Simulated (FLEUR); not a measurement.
## Rh: 7 runs along one coordinate

System: Rh (1 atom in the cell).
Method: Kohn-Sham DFT of a periodic cell, PBEsol, all-electron, no spin polarisation (FLEUR MaX-R8.1 (later development tree)).

The 7 runs differ only in the geometry, by an even scaling of the cell at fixed fractional positions. The structure derives from an entry of the Crystallography Open Database.

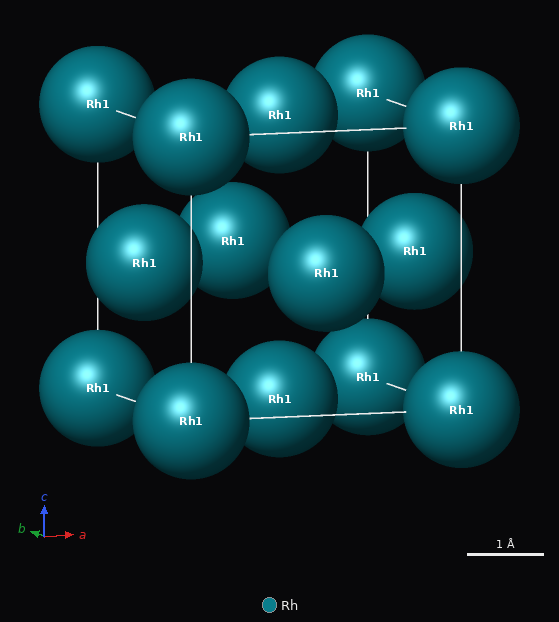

Figure 1. The structure of run 4 (spheres-only view of the cell 4 times as large as that of the calculation, set on its symmetry axes, seen slightly off an axis; atoms are numbered from 1 in the order of the input). An atom can appear more than once, as a periodic image.

### Input of run 4
```
<?xml version="1.0" encoding="UTF-8" standalone="no"?>
<fleurInput fleurInputVersion="0.39">
   <comment>
      Rh                                                                                                  
   </comment>
   <calculationSetup>
      <cutoffs Kmax="4.26" Gmax="13.2" GmaxXC="13.2" numbands="0"/>
      <scfLoop itmax="60" minDistance="0.00001" maxIterBroyd="15" imix="Anderson" alpha="0.05" precondParam="0.0" spinf="2.0" sdNocoIR="T"/>
      <coreElectrons ctail="T" frcor="F" kcrel="0" coretail_lmax="0"/>
      <xcFunctional name="PBEs" relativisticCorrections="F"/>
      <magnetism jspins="1"/>
      <soc l_soc="F" theta="0.0" phi="0.0" spav="F"/>
      <expertModes spex="0" secvar="F"/>
      <geometryOptimization l_f="T" forcealpha="1.0" forcemix="BFGS" epsdisp="0.0005" epsforce="0.0002"/>
      <ldaU l_linMix="F" mixParam="0.05" spinf="1.0"/>
   </calculationSetup>
   <cell>
      <bzIntegration valenceElectrons="17.0" mode="hist" fermiSmearingEnergy="0.00183747">
         <kPointListSelection listName="default-1"/>
         <!-- k-points included here -->
         <xi:include xmlns:xi="http://www.w3.org/2001/XInclude" href="kpts.xml"> </xi:include>
      </bzIntegration>
      <!-- symmetry operations included here -->
      <xi:include xmlns:xi="http://www.w3.org/2001/XInclude" href="sym.xml"> </xi:include>
      <bulkLattice scale="1.0">
         <bravaisMatrix>
            <row-1>    0.0000000000000000     3.5864167255721098     3.5864167255721098</row-1>
            <row-2>    3.5864167255721098     0.0000000000000000     3.5864167255721098</row-2>
            <row-3>    3.5864167255721098     3.5864167255721098     0.0000000000000000</row-3>
         </bravaisMatrix>
      </bulkLattice>
   </cell>
   <atomSpecies>
      <species name="Rhodium (Rh)" element="Rh" atomicNumber="45">
         <mtSphere radius="2.3" gridPoints="777" logIncrement="0.016"/>
         <atomicCutoffs lmax="9" lnonsphr="9"/>
         <electronConfig flipSpins="F">
            <coreConfig>(1s1/2) (2s1/2) (2p1/2) (2p3/2) (3s1/2) (3p1/2) (3p3/2) (3d3/2) (3d5/2)</coreConfig>
            <valenceConfig>(4s1/2) (4p1/2) (4p3/2) (5s1/2) (4d3/2) (4d5/2)</valenceConfig>
            <stateOccupation state="(5s1/2)" spinUp="0.500000" spinDown="0.500000"/>
            <stateOccupation state="(4d3/2)" spinUp="1.600000" spinDown="1.600000"/>
            <stateOccupation state="(4d5/2)" spinUp="2.400000" spinDown="2.400000"/>
         </electronConfig>
         <energyParameters s="5" p="5" d="4" f="4"/>
         <lo type="SCLO" l="0" n="4" eDeriv="0"/>
         <lo type="SCLO" l="1" n="4" eDeriv="0"/>
         <lo type="SCLO" l="1" n="4" eDeriv="1"/>
         <lo type="SCLO" l="2" n="4" eDeriv="2"/>
         <lo type="SCLO" l="3" n="4" eDeriv="2"/>
      </species>
   </atomSpecies>
   <atomGroups>
      <atomGroup species="Rhodium (Rh)">
         <relPos label="                   1">.0000000000 .0000000000 .0000000000</relPos>
         <force calculate="T" relaxXYZ="TTT"/>
      </atomGroup>
   </atomGroups>
   <output dos="F" band="F" slice="F">
      <checks vchk="F" cdinf="F"/>
      <bandDOS minEnergy="-.5*Htr" maxEnergy="0.5*Htr" sigma="0.015" storeEVData="T"/>
      <vacuumDOS vacdos="F" integ="F" star="F" nstars="0" locx1="0.0" locy1="0.0" locx2="0.0" locy2="0.0" nstm="0" tworkf="0.0"/>
      <unfoldingBand unfoldBand="F" supercellX="1" supercellY="1" supercellZ="1"/>
      <plotting iplot="0" polar="F">
         <plot TwoD="T" vec1="  1.0  0.0  0.0" vec2="  0.0  1.0  0.0" vec3="  0.0  0.0  1.0" zero="  0.0  0.0  0.0" file="plot"/>
      </plotting>
      <chargeDensitySlicing numkpt="0" minEigenval="0.0" maxEigenval="0.0" nnne="0" pallst="F"/>
      <specialOutput eonly="F"/>
      <moessbauerParams electricFieldGradient="T" isomerShift="T" coreHyperfine="T" valenceHyperfine="T"/>
      <magneticCircularDichroism mcd="F" energyLo="-10.0" energyUp="0.0"/>
   </output>
  <!-- We include the file relax.xml here to enable relaxations (see documentation) -->
  <xi:include xmlns:xi="http://www.w3.org/2001/XInclude" href="relax.xml"> <xi:fallback/> </xi:include>
</fleurInput>
```

Command:
```bash
inpgen -f crystal.txt -profile fastHighL; fleur_MPI
```

Run 6 has the same physical settings and fractional positions; its lattice vectors (Å) are:
```
   0.000000    1.922825    1.922825
   1.922825    0.000000    1.922825
   1.922825    1.922825    0.000000
```

### Results, with one run withheld

```tsv
run	volume per atom (Å³)	free energy per atom, from the lowest run given (meV)
1	12.851	30.64
2	13.125	9.24
3	13.398	0.00
4	13.671	1.29
5	13.945	12.31
6	14.218	?
7	14.492	58.20
```

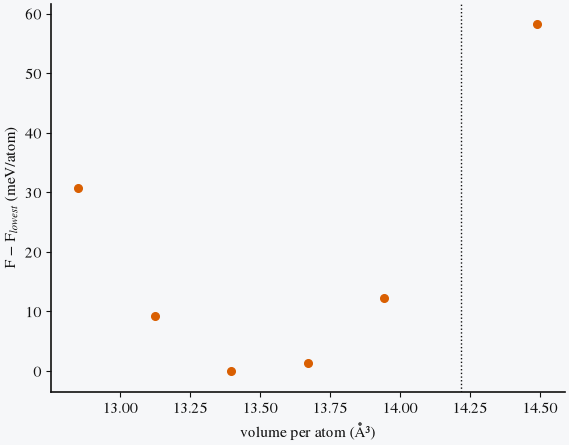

Figure 2. Free energy per atom of the runs given; the dotted line marks run 6.

Estimate the energy of run 6 from the others.

A cubic polynomial in V^(−2/3) (the Birch–Murnaghan form), fitted to the 6 runs given, misses them by at most 0.08 meV per atom. With x = V^(−2/3) − 0.17583 Å⁻², it reads F = −0.37885 − 1057.6 x + 8.9612e+05 x² + 2.6244e+06 x³ (meV per atom). At run 6 it gives 31.48 meV per atom, and the run itself gives 31.57. The fit has its minimum at 13.495 Å³ per atom, where V d²F/dV² gives 296 GPa: the bulk modulus at this level, since symmetry fixes the shape and the positions.

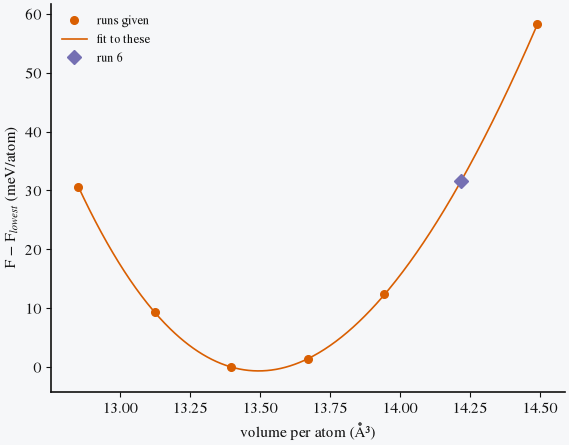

Figure 3. The fit and the withheld run.

### Output (run 6)
```
Welcome to FLEUR        (www.flapw.de)
      MaX-Release 8.1          (www.max-centre.eu)

 ========== k-point set info ==========
 Selected k-point list: default-1
 k-point list type: mesh
 12 x 12 x 12
 Number of k points: 72

 ------------Calculation Setup---------------------------
 Number of MPI-tasks      :            1
 Number of PE/node        :            1
 Number of OMP-threads    :            1
 Most efficient MPI parallelization for:
           1           2           3           4           6           8           9          12          18          24          36          72
 Additional eigenvalue parallelization possible
 Number of basis functions:          172
 Approximate size of matrices (H+S) per k-point:         0.000 GB
 --------------------------------------------------------

 Iteration:     1   Distance:      18.68469909 me/bohr^3

 Iteration:     2   Distance:      16.34711585 me/bohr^3

 Iteration:     3   Distance:       5.77895482 me/bohr^3

 Iteration:     4   Distance:       4.22185241 me/bohr^3

 Iteration:     5   Distance:       1.57747229 me/bohr^3

 Iteration:     6   Distance:       0.48082701 me/bohr^3

 Iteration:     7   Distance:       0.07153491 me/bohr^3

 Iteration:     8   Distance:       0.00642229 me/bohr^3

 Iteration:     9   Distance:       0.00413624 me/bohr^3

 Iteration:    10   Distance:       0.00057881 me/bohr^3

 Iteration:    11   Distance:       0.00031070 me/bohr^3

 Iteration:    12   Distance:       0.00002525 me/bohr^3

 Iteration:    13   Distance:       0.00002033 me/bohr^3

 Iteration:    14   Distance:       0.00000039 me/bohr^3

 ********************************************************************
 Run finished successfully
 Stop message:
   all done
 ********************************************************************
```

Wall-clock times: PBEsol equation of state (6 runs), 22 to 27 s each; PBEsol single point, 52 s. They ran on one thread of Intel Xeon Platinum 8175M (Skylake/Cascade Lake). The times give a sense of scale, and aren't a controlled comparison. The hosts were shared with other jobs.
